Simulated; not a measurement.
System: Ta₂N, space group P-3m1 (No. 164).

Starting cell:
```
CELL_PARAMETERS angstrom
3.10114 0.00000 0.00000
-1.55057 2.68567 0.00000
0.00000 0.00000 4.88189
ATOMIC_POSITIONS crystal
Ta 0.66667 0.33333 0.74491
Ta 0.33333 0.66667 0.25509
N 0.00000 0.00000 0.00000
```

How it was computed, with an electronic-structure code: one atom of a crystal moved over a plane, all else fixed, by plane-wave density functional theory with PAW datasets, free energies less that of the undisturbed cell. Level: PBE, no spin polarisation.

- wave cutoff: 420 eV
- k mesh: 18×18×10
- occupations: Gaussian
- smearing width: 0.15 eV
- k shift: (0, 0, 0) (mesh steps)
- start: relaxed
- moved atom: 1
- direction 1: (0.7071, 0.7071, 0) (Cartesian unit vector)
- direction 2: (0, 0, 1) (Cartesian unit vector)

Predict the map of the energy change over displacement d2 and displacement d1. The grid: displacement d2 −0.2, −0.1, 0, 0.1, 0.2 Å; displacement d1 −0.2, −0.1, 0, 0.1, 0.2 Å.

At the origin the energy is lower than all eight neighbouring grid points, so a minimum lies at or close to the given structure. The energy change is least, 0.0000 eV/cell, at displacement d2 of 0 Å and displacement d1 of 0 Å, and largest, 0.5992 eV/cell, at displacement d2 of 0.2 Å and displacement d1 of −0.2 Å. Near the origin the softest direction lies along displacement d1; the curvature across the valley is 2.5 times that along it.

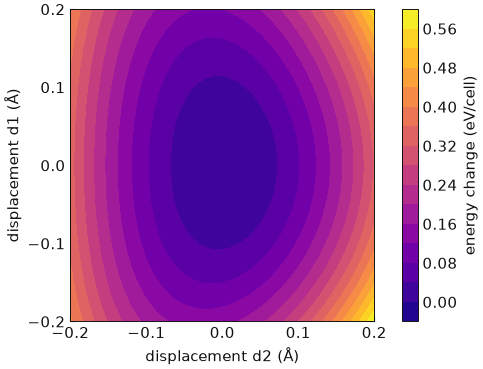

Caveats: no spin polarisation, a magnetic state may lie lower.

Time and hardware: 25 of the runs behind this (PBE single point; inputs of 3 atoms) took 3.2 to 24 s of wall time each (median 16 s), on 1 to 2 threads of AMD EPYC 9R45 (Zen 5) or Intel Xeon Platinum 8259CL (Skylake/Cascade Lake). Launch command of the longest: `dft run input.yaml --threads 2 --pin off --max-ram 5120MiB --backend cpu --events-out ev --progress --plain --runs-dir out`. The hosts were shared with other jobs. The program was a development build.
